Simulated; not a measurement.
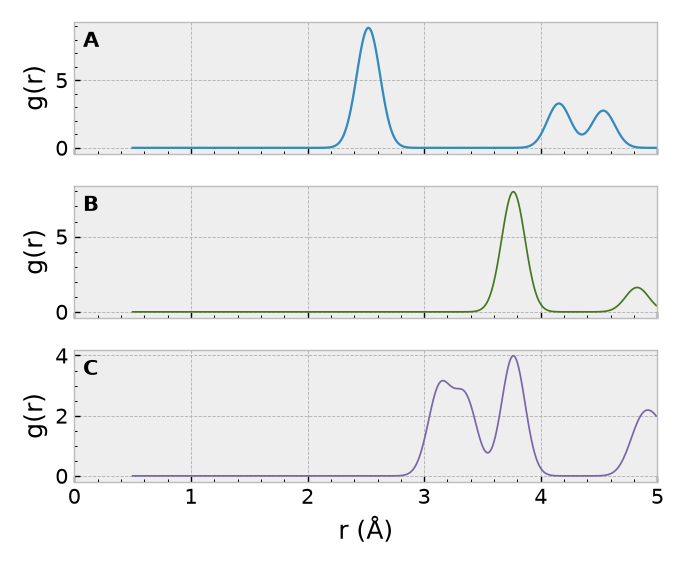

Calculated partial radial distribution functions of PtSe2, each distance broadened by a Gaussian of σ = 0.10 Å. It is based on the end point of a relaxation with DFT, PBE-D4, plane waves, PAW.

```
Pt Se
1.0
     3.77238    0.00000    0.00000
    -1.88619    3.26698    0.00000
     0.00000    0.00000    4.82747
Pt Se
1 2
Direct
  0.00000 0.00000 0.00000
  0.33333 0.66667 0.26539
  0.66667 0.33333 0.73461
```

> The panels are unlabelled. Name the pair for each.

panel A is Pt–Se (first distance 2.53 Å); panel B is Pt–Pt (first distance 3.77 Å); panel C is Se–Se (first distance 3.14 Å).

> Give the first two coordination shells of each pair (distances closer than 0.12 Å counted as one shell; neighbours averaged over all atoms of the first element).

```
 pair  first shell (Å)  neighbours in it  second shell (Å)  neighbours in the second
Pt–Se             2.53       6 Se per Pt              4.16                         6
Pt–Pt             3.77       6 Pt per Pt              4.83                         2
Se–Se             3.14       3 Se per Se              3.36                         3
```

Run time: the PBE-D4 relaxation behind this (3 atoms in its input) took 9.1 s (wall time) on 2 threads (processor not recorded). Command: `dft run input.yaml --threads 2 --pin off --max-ram 2211MiB --backend cpu --events-out ev --progress --plain --runs-dir out`. The program was a development build.
